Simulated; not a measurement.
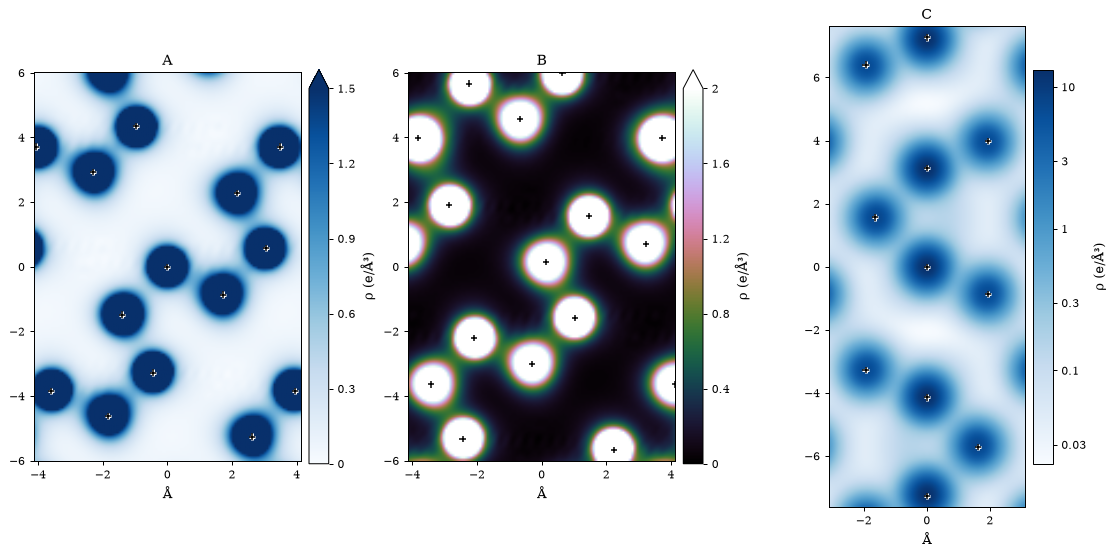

The valence charge density (pseudo) of 3 systems, each on a plane through atoms (crosses mark nuclei in the plane).

These are results of DFT PBEsol, scalar-relativistic, plane waves, PAW, not measurements.

System 1: In$_{2}$O$_{3}$, the (010) plane of the conventional cell. Space group R-3c; a cell that goes back to a database of computed crystals (as listed there, or changed since), not necessarily the ambient phase.

System 2: Ga$_{18}$N$_{17}$O (cell charge +1, with a compensating background) (cell with a defect), the (11̄0) plane of the calculation cell. 

```xyz
36
Lattice="-4.7742 2.7564 -5.1852 4.7742 2.7564 -5.1852 0.0000 -5.5128 -5.1852" Properties=species:S:1:pos:R:3 pbc="T T T"
Ga    0.0000   -1.8376   -2.6774
Ga   -1.5860    0.9237   -2.5992
Ga   -1.5898    0.9117   -7.7844
Ga    1.5898    0.9117   -7.7844
Ga    1.5860    0.9237   -2.5992
Ga   -3.1758   -1.8354   -7.7844
Ga    0.0000   -1.8376   -7.7802
Ga    0.0000    3.6752   -7.7776
Ga    3.1758   -1.8354   -7.7844
Ga    3.1168    1.8757   -5.1671
Ga    1.5882   -0.9206  -10.3719
Ga   -3.1168    1.8757   -5.1671
Ga    0.0000    1.8412   -5.1867
Ga    0.0000   -3.6704   -5.1850
Ga    0.0000    1.7614  -10.3522
Ga   -1.5872   -0.9212   -5.1850
Ga   -1.5882   -0.9206  -10.3719
Ga    1.5872   -0.9212   -5.1850
O     0.0000    3.6751  -11.0151
N     3.1909   -1.8389  -11.0176
N    -1.5966    0.9124   -5.8324
N     1.5966    0.9124   -5.8324
N    -3.1909   -1.8389  -11.0176
N     1.5943    0.9265  -11.0176
N     0.0000   -1.8376   -5.8225
N     0.0000   -1.8376  -11.0193
N    -1.5943    0.9265  -11.0176
N     3.1821    1.8380   -8.4060
N     1.5857   -0.9221  -13.6145
N    -3.1821    1.8380   -8.4060
N     0.0000    1.8441   -8.4293
N     0.0000   -3.6736   -8.4236
N     0.0000    1.8368  -13.5912
N    -1.5900   -0.9196   -8.4237
N    -1.5857   -0.9221  -13.6145
N     1.5900   -0.9196   -8.4237
```

System 3: Ga$_{18}$SeN$_{17}$ (cell charge +1, with a compensating background) (cell with a defect), the (101̄) plane of the calculation cell. 

```
Ga Se N
1.0
    -4.77420    2.75639   -5.18520
     4.77420    2.75639   -5.18520
     0.00000   -5.51277   -5.18520
Ga Se N
18 1 17
Cartesian
  0.0000 -1.8376 -3.0318
  -1.5814 0.9013 -2.5779
  -1.6115 0.9188 -7.7631
  1.6115 0.9188 -7.7631
  1.5814 0.9013 -2.5779
  -3.1929 -1.8202 -7.7631
  0.0000 -1.8376 -7.7682
  0.0000 3.6751 -7.7794
  3.1929 -1.8202 -7.7631
  2.9300 1.9835 -5.0487
  1.5887 -0.9204 -10.3616
  -2.9300 1.9835 -5.0487
  0.0000 1.8408 -5.1764
  0.0000 -3.7133 -5.2421
  0.0000 1.5456 -10.2339
  -1.6245 -0.8997 -5.2421
  -1.5887 -0.9204 -10.3616
  1.6245 -0.8997 -5.2421
  0.0000 3.6751 -11.0817
  3.1538 -1.8130 -11.0156
  -1.5556 0.9316 -5.8305
  1.5556 0.9316 -5.8305
  -3.1538 -1.8130 -11.0156
  1.5982 0.8814 -11.0156
  0.0000 -1.8376 -5.8058
  0.0000 -1.8376 -11.0042
  -1.5982 0.8814 -11.0156
  3.1395 1.8626 -8.4940
  1.6143 -0.9056 -13.5388
  -3.1395 1.8626 -8.4940
  0.0000 1.8111 -8.3535
  0.0000 -3.6791 -8.4030
  0.0000 1.7876 -13.6792
  -1.5948 -0.9168 -8.4030
  -1.6143 -0.9056 -13.5388
  1.5948 -0.9168 -8.4030
```

**Match each panel to its system.**

Panel A is system 2, Ga$_{18}$N$_{17}$O: the plane holds Ga, O and N. Ga–N (1.92 Å): ρ at the midpoint is about 0.8 e/Å³. Panel B is system 3, Ga$_{18}$SeN$_{17}$: the plane holds Ga, Se and N. Ga–N (1.91 Å): ρ at the midpoint is about 0.81 e/Å³. Panel C is system 1, In$_{2}$O$_{3}$: the plane holds In and O. In–O (2.13 Å): ρ is about 0.56 e/Å³ halfway.

Wall-clock times: PBEsol cell relaxation (10 atoms), 9.2 s on 8 threads of AMD EPYC 7B13 (Zen 3); PBEsol relaxation (2 runs, 36 atoms), 14 s each on 8 threads of AMD EPYC 9B14 (Zen 4). Launch command: `dft run input.yaml --threads 8 --pin off --max-ram 16384MiB --backend cpu --events-out ev --progress --plain --runs-dir out`. The times give a sense of scale, and aren't a controlled comparison. The hosts were shared, so the times are rough. The program was a development build.
